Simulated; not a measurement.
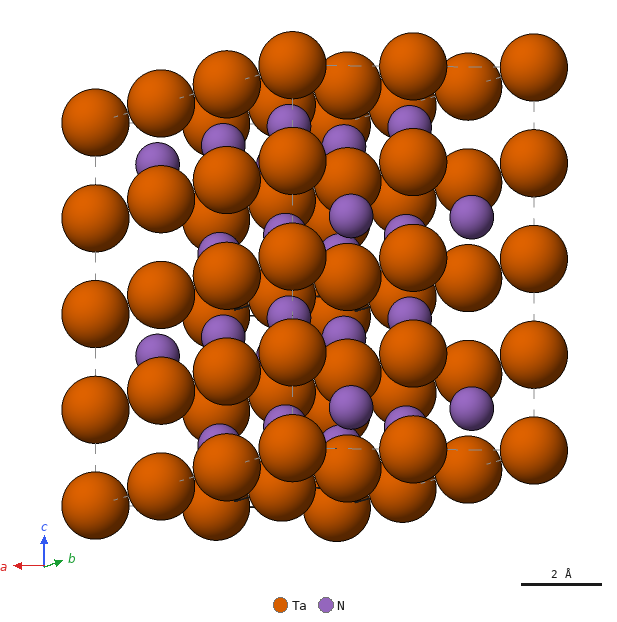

View from a general direction, drawn as a spheres-only model. The solid box is one simulation cell, and 2×3×2 cells are shown.

The calculation's input:
```yaml
crystal:
  lattice:
    - [3.0480019786, 0.0, 0.0]
    - [-1.5240009893, 2.6396471442, 0.0]
    - [0.0, 0.0, 4.918]
  atoms:
    - { symbol: Ta, position: [0.0, 0.0, 0.0] }
    - { symbol: Ta, position: [0.0, 0.0, 0.5] }
    - { symbol: "N", position: [0.3333333333, 0.6666666667, 0.25] }
    - { symbol: "N", position: [0.6666666667, 0.3333333333, 0.75] }
basis:
  ecutwfc: 420
kpoints:
  mp_grid: { grid: [18, 18, 10] }
hamiltonian:
  xc: pbesol
scf:
  occupations: { method: gaussian, width: 0.15 }
output:
  forces: true
  stress: true
  eigenvalues: true
```
Run as:
```sh
dft run input.yaml --threads 1 --pin off --max-ram 1228MiB --backend cpu --events-out ev --progress --plain --runs-dir out
```

The numbers come from DFT PBEsol, scalar-relativistic, plane waves, PAW, using a basis cut at 420 eV, Brillouin-zone sampling on an 18×18×10 mesh, Gaussian smearing of 0.15 eV, no spin polarisation.

> Does it come out as a metal, or with a gap?

A metal: bands cross the Fermi level.

> Would the cell expand or shrink if it could?

The computed pressure is 48.5 GPa (compressed: it would expand). The stress isn't hydrostatic: its largest component is 104.8 GPa in size.

The structure was taken from a structure as deposited in the Crystallography Open Database. Earlier steps of the study may have refined or changed the cell and positions. A calculation with the program used it as input.

At this level of theory the cell isn't at rest (compressed, at 48 GPa), so its distances can differ from those at equilibrium, the more so the softer the solid.

The PBEsol single point behind this (4 atoms in its input) took 6.1 s (wall time) on one thread (processor not recorded). The program was a development build.
